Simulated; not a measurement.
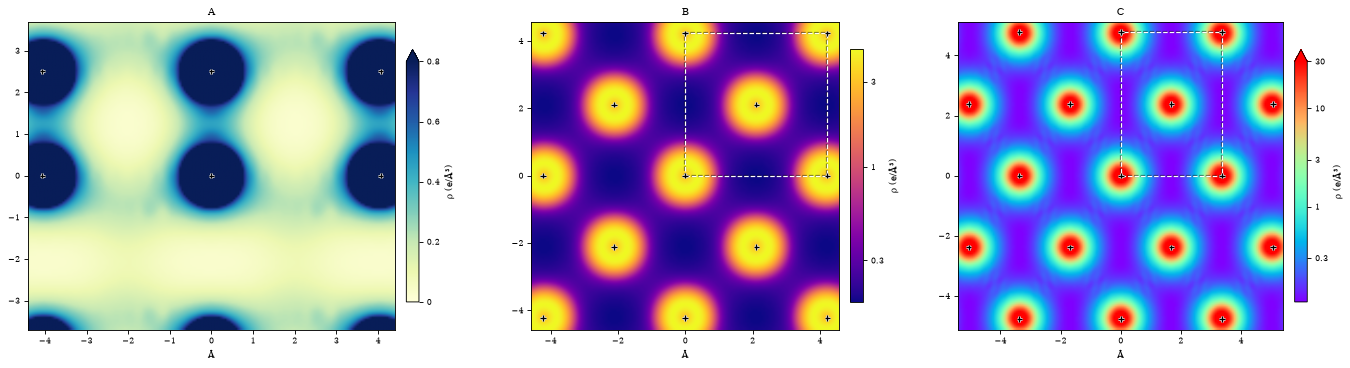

The valence electron density of 3 systems, each on a plane through atoms (crosses mark nuclei in the plane).

Computed with DFT PBE, scalar-relativistic, plane waves, PAW.

System 1: Ta, the (010) plane of the conventional cell. Space group Fm-3m; a generated structure, not necessarily the stable one; computed without spin polarisation.

System 2: Ga, the (101) plane of the conventional cell. Space group Im-3m; a generated structure, not necessarily the stable one; computed without spin polarisation.

```
CELL_PARAMETERS angstrom
3.37348 0.00000 0.00000
0.00000 3.37348 0.00000
0.00000 0.00000 3.37348
ATOMIC_POSITIONS crystal
Ga 0.00000 0.00000 0.00000
Ga 0.50000 0.50000 0.50000
```

System 3: Ge, the (100) plane of the conventional cell. Space group P6₃/mmc; a cell that goes back to a database of computed crystals (as listed there, or changed since), not necessarily the ambient phase.

```xyz
4
Lattice="4.0582 0.0000 0.0000 -2.0291 3.5145 0.0000 0.0000 0.0000 6.6925" Properties=species:S:1:pos:R:3 pbc="T T T"
Ge    2.0291    1.1715    0.4202
Ge    0.0000    2.3430    3.7665
Ge    2.0291    1.1715    2.9260
Ge    0.0000    2.3430    6.2723
```

Q: Match each panel to its system.

A: Panel A is system 3, Ge: the plane holds Ge. Ge–Ge (2.51 Å): ρ at the midpoint is about 0.45 e/Å³. Panel B is system 1, Ta: the plane holds Ta. Ta–Ta (2.99 Å): ρ is about 0.27 e/Å³ halfway. Panel C is system 2, Ga: the plane holds Ga. Ga–Ga (2.92 Å): the density is about 0.19 e/Å³ at the midpoint.

Cost: 3 timed runs behind this took 3.2 to 20 s of wall time each, on one thread of AMD EPYC 7R13 (Zen 3) or Intel Xeon at 2.7 GHz. Launch command: `dft run input.yaml --threads 1 --pin off --max-ram 2560MiB --backend cpu --events-out ev --progress --plain --runs-dir out`. The hosts were shared, and the program was a development build.
